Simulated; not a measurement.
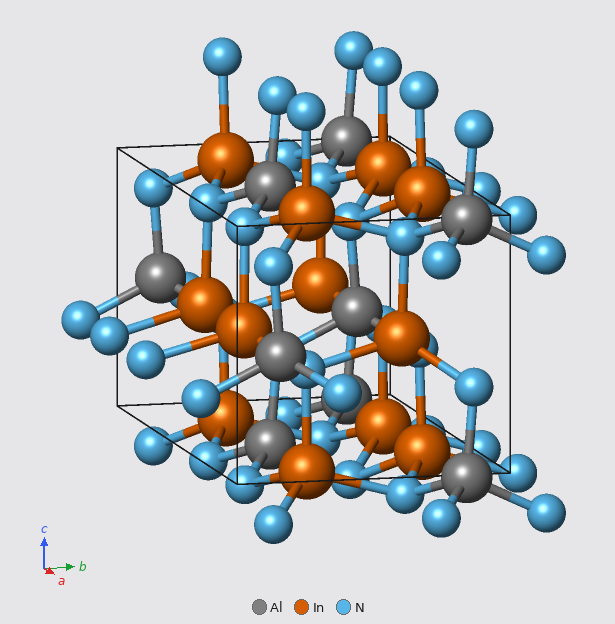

The image is a ball-and-stick drawing of a crystal, viewed slightly off an axis. Lines trace the edges of the conventional unit cell. Some atoms of the next cells are drawn as well.

The lattice constants are a = 10.187 Å, b = 5.863 Å, c = 5.446 Å, α = 90.00°, β = 90.00°, γ = 90.00°.

Pairs joined by sticks: Al–N up to 2.39 Å, In–N up to 2.71 Å (cut-off distances).

The composition is AlIn$_{2}$N$_{3}$.

### Which Bravais lattice does it have?

Base-centred orthorhombic.

### Give the coordination environment of In.

Each In has four N in a tetrahedral arrangement at about 2.2 Å.

### How many neighbours does Al have, and of what kind?

Each Al has four N in a tetrahedral arrangement at about 1.9 Å.

### Describe the bonded network.

The bonds build a three-dimensional framework.

The structure comes from a structure listed in the Materials Project. The picture shows the end point of a geometry optimisation with the program, DFT PBEsol, scalar-relativistic, plane waves, PAW.

Run time: the PBEsol cell relaxation behind this (12 atoms in its input) took 5.1 min of wall time on 2 threads of Intel Xeon Platinum 8259CL (Skylake/Cascade Lake), with a peak memory of 1 GiB. The host was shared with other jobs. The program was a development build.
